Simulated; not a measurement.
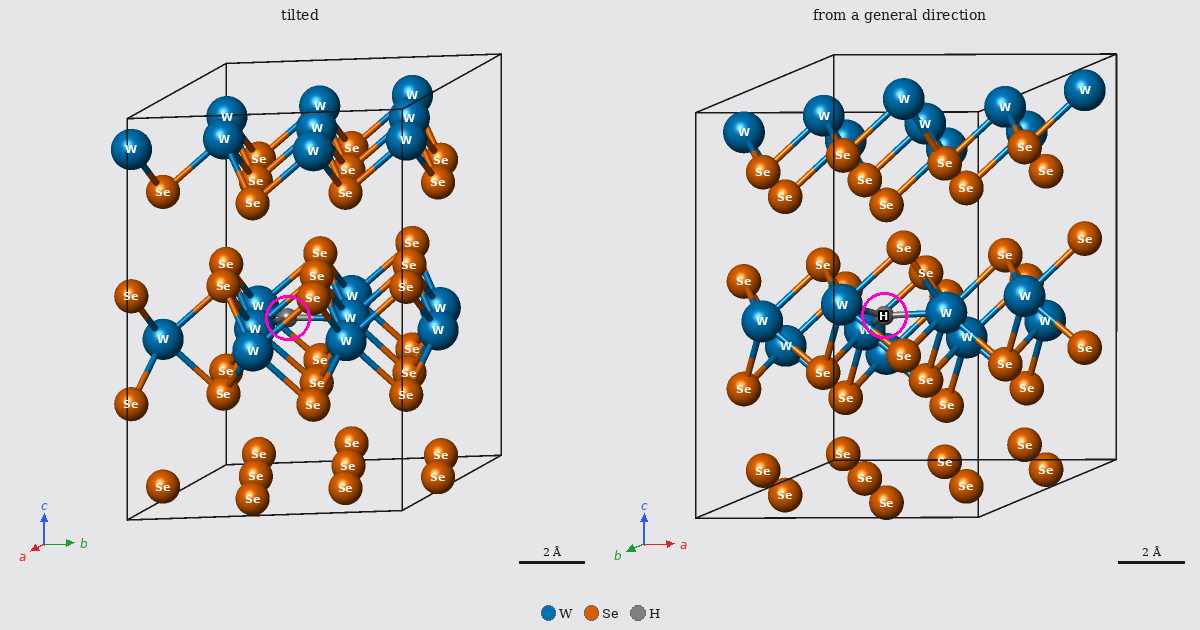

This ball-and-stick model is shown slightly off an axis and from a general direction. The parallelepiped is the supercell. The host is WSe$_{2}$, in a cell of 42 sites, and the cell carries a charge of -1. A ring marks the defect's site.

Q: What imperfection does the supercell contain?

A: An interstitial hydrogen atom. It is bonded to three W in a trigonal planar arrangement at about 1.9 Å. Some metal-metal contacts may not be counted.

The atoms were relaxed in the host's cell with the program, DFT PBE+D3(BJ), scalar-relativistic, plane waves, PAW.

Cost: the PBE+D3(BJ) relaxation behind this took 85 s of wall time on 4 threads of Intel Xeon 6975P-C (Granite Rapids). Shared machine; development build.
